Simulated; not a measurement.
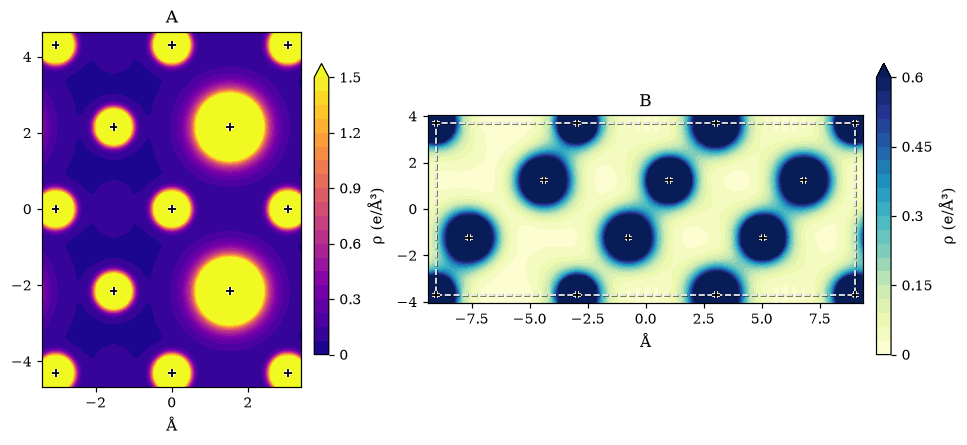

The valence charge density (pseudo) of 2 systems, each on a plane through atoms (crosses mark nuclei in the plane).

All numbers below come from DFT LDA, scalar-relativistic, plane waves, PAW.

System 1: Ge2Sb2Te5, the (110) plane of the conventional cell. Space group P-3m1; a structure from a database of computed crystals, not necessarily the ambient phase; computed pressure about −3 GPa in this cell.

```cif
data_structure
_symmetry_space_group_name_H-M 'P 1'
_symmetry_Int_Tables_number 1
_cell_length_a 4.2638
_cell_length_b 4.2638
_cell_length_c 18.0657
_cell_angle_alpha 90.000
_cell_angle_beta 90.000
_cell_angle_gamma 120.000
_cell_volume 284.44
loop_
_atom_site_label
_atom_site_type_symbol
_atom_site_fract_x
_atom_site_fract_y
_atom_site_fract_z
_atom_site_occupancy
Ge1 Ge 0.00000 0.00000 0.33208 1
Ge2 Ge 0.00000 0.00000 0.66792 1
Sb1 Sb 0.33333 0.66667 0.11226 1
Sb2 Sb 0.66667 0.33333 0.88774 1
Te1 Te 0.00000 0.00000 0.00000 1
Te2 Te 0.33333 0.66667 0.79107 1
Te3 Te 0.66667 0.33333 0.20893 1
Te4 Te 0.33333 0.66667 0.41040 1
Te5 Te 0.66667 0.33333 0.58960 1
```

System 2: Li3Au, the (101) plane of the conventional cell. Space group Fm-3m.

```
CELL_PARAMETERS angstrom
6.09787 0.00000 0.00000
0.00000 6.09787 0.00000
0.00000 0.00000 6.09787
ATOMIC_POSITIONS crystal
Li 0.25000 0.25000 0.25000
Li 0.75000 0.75000 0.25000
Li 0.75000 0.25000 0.75000
Li 0.25000 0.75000 0.75000
Li 0.75000 0.25000 0.25000
Li 0.25000 0.75000 0.25000
Li 0.25000 0.25000 0.75000
Li 0.75000 0.75000 0.75000
Li 0.50000 0.00000 0.00000
Li 0.00000 0.50000 0.00000
Li 0.00000 0.00000 0.50000
Li 0.50000 0.50000 0.50000
Au 0.00000 0.00000 0.00000
Au 0.50000 0.50000 0.00000
Au 0.50000 0.00000 0.50000
Au 0.00000 0.50000 0.50000
```

Which map belongs to which system?

Answer. Panel A is system 2, Li3Au: the plane holds Li and Au. Li–Au (2.64 Å): the density is about 0.27 e/Å³ at the midpoint. Panel B is system 1, Ge2Sb2Te5: the plane holds Ge, Sb and Te. Ge–Te (2.84 Å): the density is about 0.34 e/Å³ at the midpoint.

Wall time of the runs: LDA cell relaxation (4 atoms), 23 s on one thread; LDA single point (9 atoms), 3.7 min on 2 threads. They ran on Arm Neoverse V1. Launch command of the longer: `dft run input.yaml --threads 2 --pin off --max-ram 5120MiB --backend cpu --events-out ev --progress --plain --runs-dir out`. This isn't a like-for-like benchmark. The hosts were shared with other jobs. The program was a development build.
